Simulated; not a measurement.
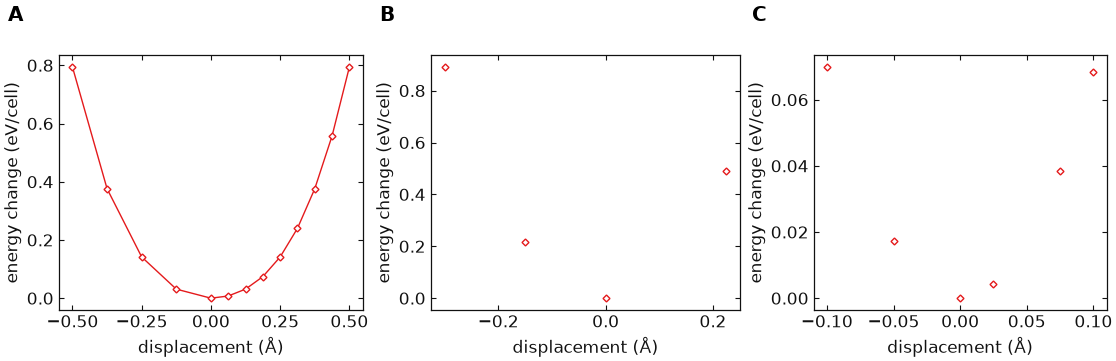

Each panel shows the energy change against displacement for one of these solids: HfN, P6_3/mmc (No. 194), 11.6 Å³/atom, moved element Hf, direction [-0.5, -0.86603, 0.0]; TaN, P-6m2 (No. 187), 10.8 Å³/atom, moved element N, direction [0.57735, 0.57735, 0.57735]; TaRu, Pm-3m (No. 221), 16.2 Å³/atom, moved element Ru, direction [-0.57735, -0.57735, -0.57735].

Calculation: all atoms of one element of a crystal moved along a line, all else fixed, by plane-wave density functional theory with PAW datasets, free energies less that of the undisturbed cell, pressure positive in compression; scalar-relativistic. Level: r2SCAN, no spin polarisation.

**Match the panels to the solids.**

A is TaRu (energy change from 0.0000 eV/cell to 0.7943 eV/cell); B is HfN (energy change from 0.0000 eV/cell to 0.8912 eV/cell); C is TaN (energy change from 0.0000 eV/cell to 0.0699 eV/cell).

For TaN, limits of the calculation: reference crystal is not relaxed.

For TaRu, limits of the calculation: reference crystal is not relaxed.

Timing: 19 of the runs behind this (r2SCAN single point; inputs of 2 to 4 atoms) took 6.6 s to 2.7 min of wall time each (median 29 s), on 1 to 2 threads of various AMD EPYC, Arm Neoverse and Intel Xeon processors. The hosts were shared, so the times are rough. The program was a development build.
